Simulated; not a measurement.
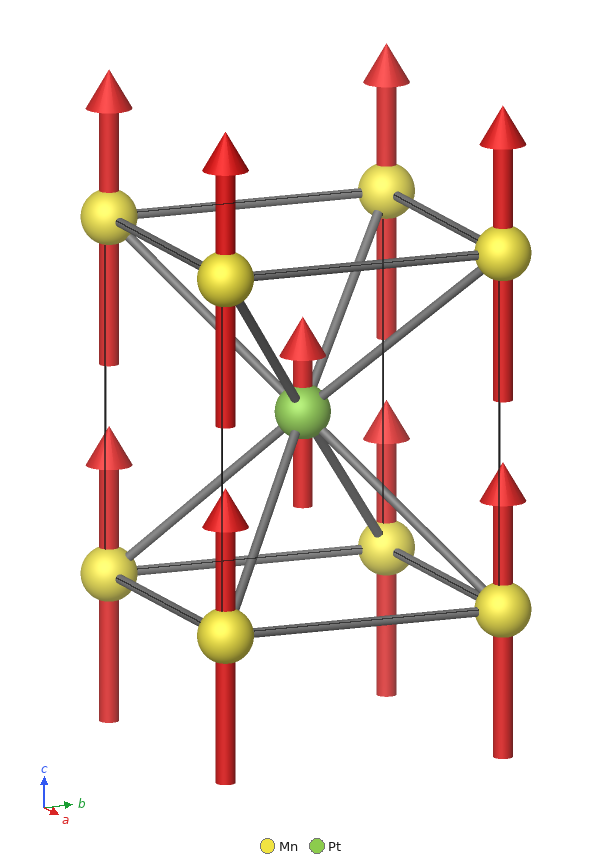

Ball-and-stick drawing of the structure, looking slightly off an axis. Lines trace the edges of the simulation cell. Arrows are the site magnetic moments above 0.25 μB; longer means larger, in their computed directions (spin part only); red points roughly along the largest moment (counted as +), blue roughly against it and purple across it.

This is the state reached for MnPt. Electronic-structure method: unnamed code, DFT PBE, spin-orbit coupling, plane waves, PAW. Parameters: a basis cut at 420 eV, k-mesh 12×12×10, Gaussian smearing of 0.05 eV, spinor wavefunctions.

### What is the magnetic arrangement?

Ferromagnetic (within this cell). Site moments: 1 Mn +3.6 μB and 1 Pt +0.4 μB. The net spin moment of the whole cell is 4.3 μB, including what lies between the atoms and on sites without an arrow.

The starting point was a structure as deposited in the Crystallography Open Database. The cell was then strained or its atoms displaced on purpose. It went into a calculation with the program.

The PBE single point with spin-orbit coupling behind this (2 atoms in its input) took 78 s (wall time) on 4 threads of Arm Neoverse V1, with a peak memory of 1.3 GiB. The host was shared, and the program was a development build.
